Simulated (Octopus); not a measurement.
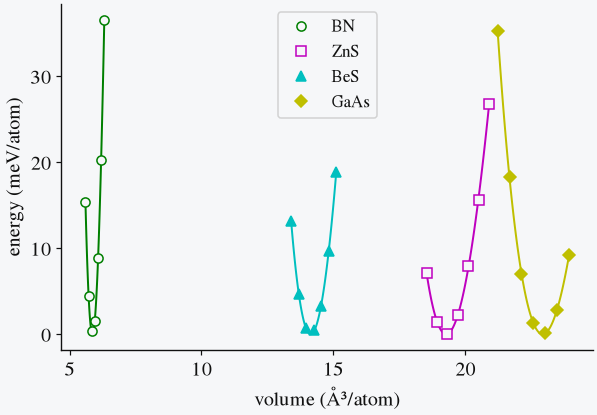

How it was computed, with Octopus 16.4: DFT on a real-space grid with pseudopotentials, no spin polarisation; energies at scaled volumes of the given cell, shape and fractions fixed, counted from the fit's minimum, third-order Birch-Murnaghan fit. Level: PBEsol.

```json
{"setting": "occupations", "value": "Fermi–Dirac"}
{"setting": "smearing width", "value": "0.05 eV"}
{"setting": "potentials", "value": "pseudodojo_pbesol"}
```

Energy against volume, with one curve for each compound, for BN, BeS, GaAs and ZnS (all in space group F-43m (No. 216)).

Settings that differ: BN: k mesh 13×13×13; ZnS: k mesh 9×9×9; BeS: k mesh 9×9×9; GaAs: k mesh 8×8×8.

The fitted equilibrium volumes, smallest first, are BN 5.867, BeS 14.143, ZnS 19.282, GaAs 22.942 Å³/atom. The fitted bulk moduli, smallest first, are ZnS 73.6, GaAs 74.3, BeS 100.4, BN 382.4 GPa.

Time and hardware: 30 of the runs behind this (PBEsol equation of state; inputs of 2 atoms) took 2 to 46 min of wall time each (median 3.2 min), on one thread of various Arm Neoverse and Intel Xeon processors. The hosts were shared with other jobs.
